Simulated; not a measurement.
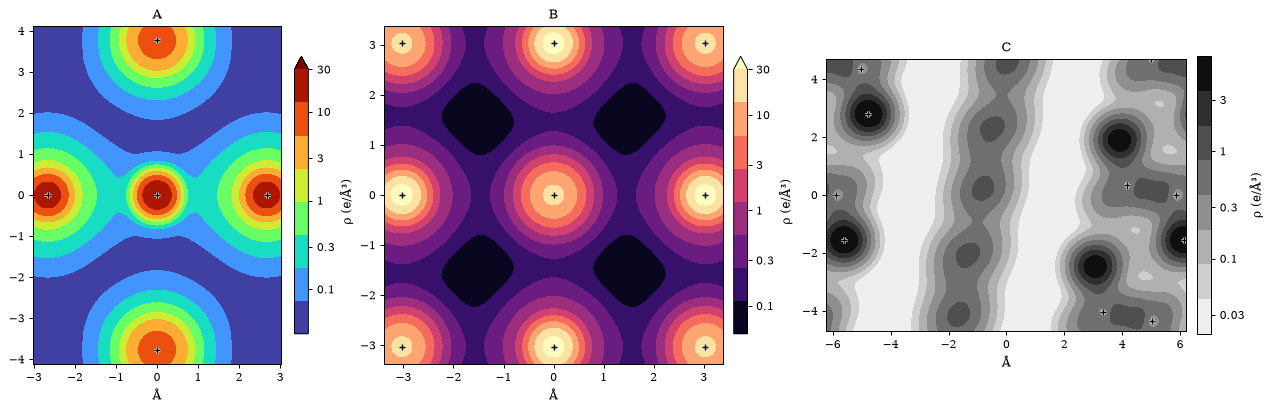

The valence pseudo-density of 3 systems, each on a plane through atoms (crosses mark nuclei in the plane).

All numbers below come from DFT PBE, scalar-relativistic, plane waves, PAW.

System 1: SnSe, the (001) plane of the conventional cell. Space group Fm-3m.

```cif
data_structure
_symmetry_space_group_name_H-M 'P 1'
_symmetry_Int_Tables_number 1
_cell_length_a 6.0616
_cell_length_b 6.0616
_cell_length_c 6.0616
_cell_angle_alpha 90.000
_cell_angle_beta 90.000
_cell_angle_gamma 90.000
_cell_volume 222.72
loop_
_atom_site_label
_atom_site_type_symbol
_atom_site_fract_x
_atom_site_fract_y
_atom_site_fract_z
_atom_site_occupancy
Sn1 Sn 0.00000 0.00000 0.00000 1
Sn2 Sn 0.50000 0.50000 0.00000 1
Sn3 Sn 0.50000 0.00000 0.50000 1
Sn4 Sn 0.00000 0.50000 0.50000 1
Se1 Se 0.50000 0.00000 0.00000 1
Se2 Se 0.00000 0.50000 0.00000 1
Se3 Se 0.00000 0.00000 0.50000 1
Se4 Se 0.50000 0.50000 0.50000 1
```

System 2: Mg$_{3}$BiSb, the (011) plane of the conventional cell. Space group Pm-3m; started from the cubic perovskite_221 prototype, which need not be the ambient phase.

System 3: B$_{2}$O, the (111) plane of the conventional cell. Space group P-3m1.

### Which map belongs to which system?

Panel A is system 2, Mg$_{3}$BiSb: the plane holds Mg, Sb and Bi. Mg–Sb (2.67 Å): the density is about 0.32 e/Å³ at the midpoint. Panel B is system 1, SnSe: the plane holds Sn and Se. Sn–Se (3.03 Å): ρ at the midpoint is about 0.22 e/Å³. Panel C is system 3, B$_{2}$O: the plane holds B and O. B–O (1.58 Å): ρ is about 1.3 e/Å³ halfway.

Wall time of the runs: PBE cell relaxation (5 atoms), 21 s; PBE single point (2 runs, 2 to 6 atoms), 6.1 to 89 s each. They ran on one thread of AMD EPYC 7R43 (Zen 3) or Arm Neoverse V2. Launch command: `dft run input.yaml --threads 1 --pin off --max-ram 2560MiB --backend cpu --events-out ev --progress --plain --runs-dir out`. This isn't a like-for-like benchmark. The hosts were shared, so the times are rough. The program was a development build.
